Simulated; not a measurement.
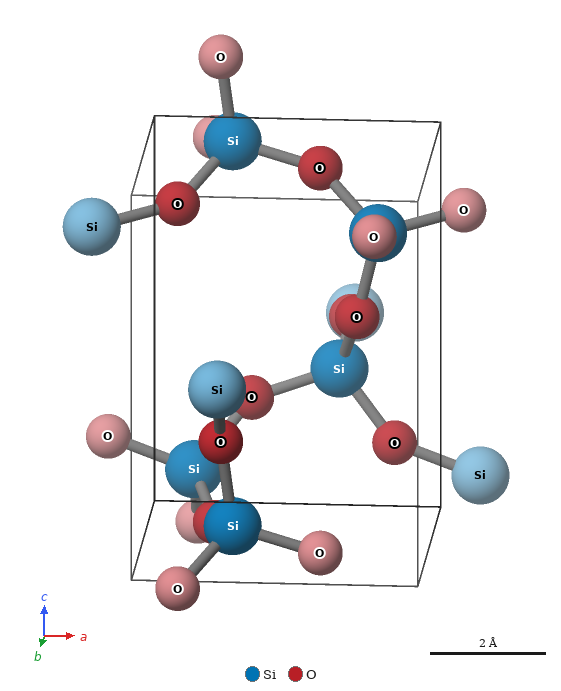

View from a general direction, drawn as a ball-and-stick model. The wireframe shows the conventional unit cell. The bonded neighbours beyond the faces are included, in fainter colours.

SiO2, space group P4_12_12 (No. 92), a = 5.03 Å, b = 5.03 Å, c = 7.02 Å, α = 90.00°, β = 90.00°, γ = 90.00°.

Theory: DFT, PBEsol, plane waves, PAW. Numerical settings: plane waves up to 420 eV, k-point mesh 4×4×4, Fermi-Dirac smearing of 0.02 eV, no spin polarisation.

**Predict the gap.**

An insulator at this level, with a gap of 5.57 eV, direct.

The initial geometry was a structure listed in the Materials Project. The structure drawn was relaxed with DFT, PBEsol, plane waves, PAW.

Cost: the PBEsol relaxation behind this (12 atoms in its input) took 1.7 min (wall time) on one NVIDIA H100 GPU, with 2 threads of AMD EPYC 7R13 (Zen 3). The host was shared with other jobs. The program was a development build.
